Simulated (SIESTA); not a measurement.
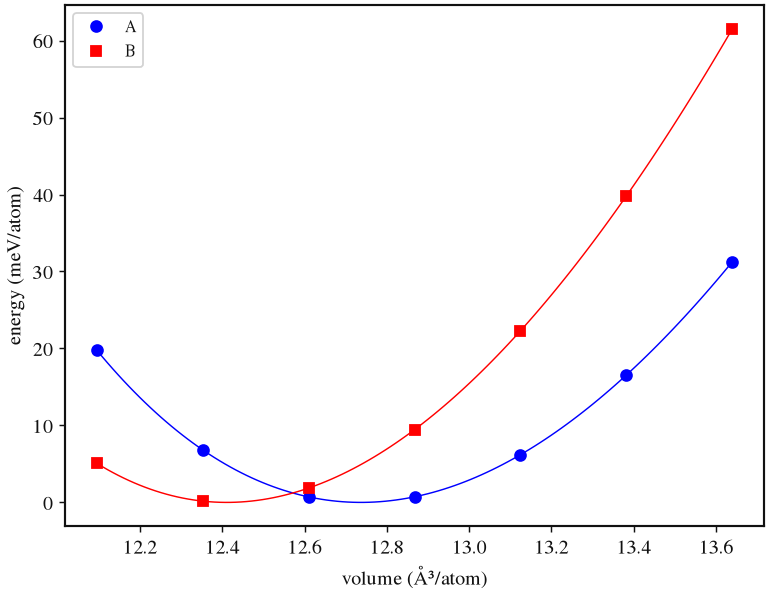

The figure compares two calculations of the energy against volume, each curve from its own zero. The first is for BaTiO₃, space group Amm2 (No. 38).

The cell holds 5 atoms.

How it was computed, with SIESTA 5.4.2: DFT in numerical atomic orbitals with pseudopotentials, no spin polarisation; energies at scaled volumes of the given cell, shape and fractions fixed, counted from the fit's minimum, third-order Birch-Murnaghan fit. Level: LDA.

k mesh 5×5×5; occupations Fermi–Dirac; smearing width 0.05 eV; potentials PseudoDojo 0.4 standard, converted to PSML, two zetas on semicore shells; program settings basis DZP, mesh cutoff 800 Ry.

In the second, the level changes from LDA to PBEsol. The second calculation uses k mesh 7×7×7.

Q: Which of A and B is the second calculation, and what did the change do?

A: A. The equilibrium volume rises from 12.41 to 12.74 Å³/atom (+2.7 %) and the bulk modulus falls from 193 to 178 GPa (−7.8 %).

For both, limits of the calculation: mulliken charges of long orbitals; the atomic fractions, and in a volume scan the shape, are frozen while scaling, which makes layered, chain and framework solids too stiff.

V0 and the bulk modulus come from third-order Birch–Murnaghan fits.

Wall time of the runs with 5 atoms in the input: LDA single point (7 runs), 4 to 5.5 min each; PBEsol single point (7 runs), 4.6 to 6.4 min each; LDA equation of state, 34 min; PBEsol equation of state, 39 min. They ran on one thread of Intel Xeon at 2.5 GHz (Skylake/Cascade Lake). Each time covers all that its run computed. The hosts were shared, so the times are rough.
